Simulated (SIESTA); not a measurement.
## Energy of PdAu₃ along an even scaling of the cell

System: PdAu₃ (4 atoms in the cell).
Method: Kohn-Sham DFT of a periodic cell, PBEsol, PseudoDojo 0.4 standard, converted to PSML, no spin polarisation (SIESTA 5.4.2).

The 7 runs differ only in the geometry, by an even scaling of the cell at fixed fractional positions. The structure derives from a Materials Project entry.

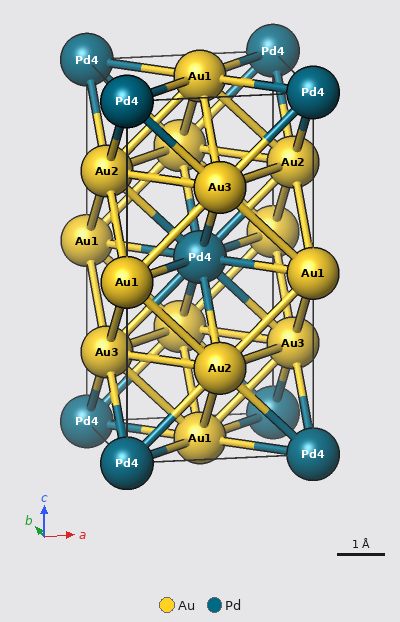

Figure 1. The structure of run 4 (ball-and-stick view of the cell 2 times as large as that of the calculation, set on its symmetry axes, seen slightly off an axis; atoms are numbered from 1 in the order of the input). An atom can appear more than once, as a periodic image.

## Input of run 4
```
SystemName                      PdAu3
SystemLabel                     PdAu3
NumberOfSpecies                 2
NumberOfAtoms                   4
%block ChemicalSpeciesLabel
  1  79 Au
  2  46 Pd
%endblock ChemicalSpeciesLabel

LatticeConstant                 1.0 Ang
%block LatticeVectors
    -2.0525975400     2.0525975400     4.0026498000
     2.0525975400    -2.0525975400     4.0026498000
     2.0525975400     2.0525975400    -4.0026498000
%endblock LatticeVectors
AtomicCoordinatesFormat         Fractional
%block AtomicCoordinatesAndAtomicSpecies
     0.5000000000     0.5000000000     0.0000000000  1  Au
     0.2500000000     0.7500000000     0.5000000000  1  Au
     0.7500000000     0.2500000000     0.5000000000  1  Au
     0.0000000000     0.0000000000     0.0000000000  2  Pd
%endblock AtomicCoordinatesAndAtomicSpecies

%block kgrid.MonkhorstPack
    9   0   0  0.0
    0   9   0  0.0
    0   0   9  0.0
%endblock kgrid.MonkhorstPack
XC.Functional                   GGA
XC.Authors                      PBEsol
PAO.BasisSize                   DZP
PAO.EnergyShift                 0.003 Ry
Mesh.Cutoff                     800 Ry
OccupationFunction              FD
ElectronicTemperature           0.05 eV
MaxSCFIterations                120
SCF.MustConverge                false
SCF.Mixer.Method                Pulay
SCF.Mixer.Weight                0.25
SCF.Mixer.History               8
SCF.DM.Tolerance                5.0e-05
SCF.H.Tolerance                 1.0e-03 eV
WriteForces                     true
Charge.Mulliken                 end
%block PAO.Basis
  Au 5
  n=5 0 2
    2.662 0.000
  n=6 0 2
    6.968 0.000
  n=5 1 2
    3.170 0.000
  n=6 1 1
    6.968
  n=5 2 2
    5.436 0.000
  Pd 5
  n=4 0 2
    2.827 0.000
  n=5 0 2
    8.651 0.000
  n=4 1 2
    3.241 0.000
  n=5 1 1
    8.651
  n=4 2 2
    5.842 0.000
%endblock PAO.Basis
```

Command:
```bash
siesta < PdAu3.fdf > PdAu3.out 2>&1
```

Lattice vectors (Å) and fractional positions of run 4:
```
  -2.052598    2.052598    4.002650
   2.052598   -2.052598    4.002650
   2.052598    2.052598   -4.002650
Au  0.500000  0.500000  0.000000
Au  0.250000  0.750000  0.500000
Au  0.750000  0.250000  0.500000
Pd  0.000000  0.000000  0.000000
```

Run 5 differs from it as follows:
```diff
-    -2.0525975400     2.0525975400     4.0026498000
-     2.0525975400    -2.0525975400     4.0026498000
-     2.0525975400     2.0525975400    -4.0026498000
+    -2.0661912974     2.0661912974     4.0291581871
+     2.0661912974    -2.0661912974     4.0291581871
+     2.0661912974     2.0661912974    -4.0291581871
```

## Results, with one run withheld

| run | volume per atom (Å³) | free energy per atom, from the lowest run given (meV) | pressure (GPa) |
| --- | --- | --- | --- |
| 1 | 15.852 | 11.72 | 7.00 |
| 2 | 16.189 | 1.67 | 2.68 |
| 3 | 16.527 | 0.00 | −1.00 |
| 4 | 16.864 | 5.55 | −4.20 |
| 5 | 17.201 | ? | ? |
| 6 | 17.538 | 35.16 | −9.59 |
| 7 | 17.876 | 57.57 | −11.66 |

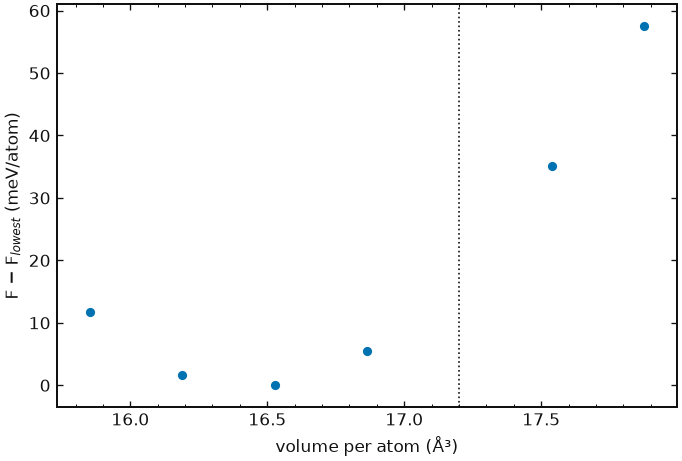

Figure 2. Free energy per atom of the runs given; the dotted line marks run 5.

Estimate the energy of run 5 from the others.

A cubic polynomial in V^(−2/3) (the Birch–Murnaghan form), fitted to the 6 runs given, misses them by at most 0.04 meV per atom. With x = V^(−2/3) − 0.15256 Å⁻², it reads F = 3.602 − 3610.3 x + 8.1775e+05 x² + 4.3836e+06 x³ (meV per atom). At run 5 it gives 17.58 meV per atom, and the run itself gives 17.52. The slope of the fit gives a pressure −dF/dV of −7.08 GPa there, and the run prints −7.11 GPa. The fit has its minimum at 16.430 Å³ per atom, where V d²F/dV² gives 176 GPa. Cell shape and fractional positions are held, so this is the stiffness under even scaling; the relaxed bulk modulus wasn't computed.

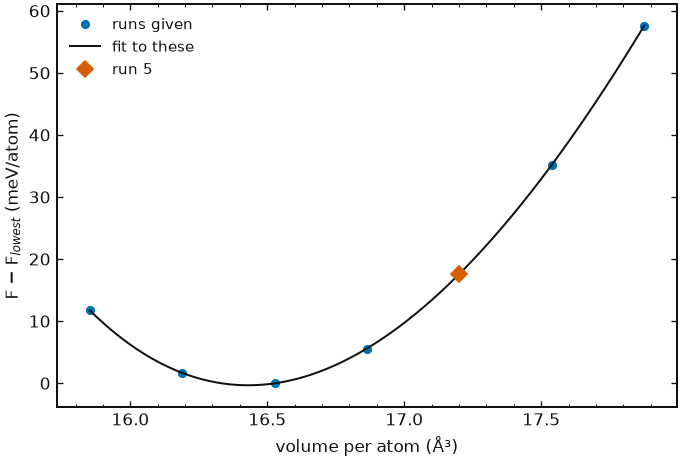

Figure 3. The fit and the withheld run.

## Some lines of the output (run 5)
```
[...]
outcell: Cell volume (Ang**3)        :     68.8043
stepf: Fermi-Dirac step function
siesta: Etot    =    -15677.012634
siesta: FreeEng =    -15677.032090
        iscf     Eharris(eV)        E_KS(eV)     FreeEng(eV)     dDmax    Ef(eV) dHmax(eV)
siesta: E_KS(eV) =           -15702.8977
siesta: E_KS - E_eggbox =    -15702.8977
siesta: Etot    =    -15702.897687
siesta: FreeEng =    -15702.908831
siesta:         Fermi =      -3.982604
siesta: Cell volume =         68.804266 Ang**3
    Orbital volume contribution        =           3.826302 eV
```

Notes: Points of doubt noted for this run: mulliken charges of long orbitals. Spin–orbit coupling is left out, which matters for Au. With a small basis of atomic orbitals these values can differ much from converged plane-wave results.

Time and hardware: 7 timed runs behind this (PBEsol single point; inputs of 4 atoms) needed 85 s to 1.8 min of wall time each (median 1.7 min), on one thread of Arm Neoverse V2. The hosts were shared, so the times are rough.
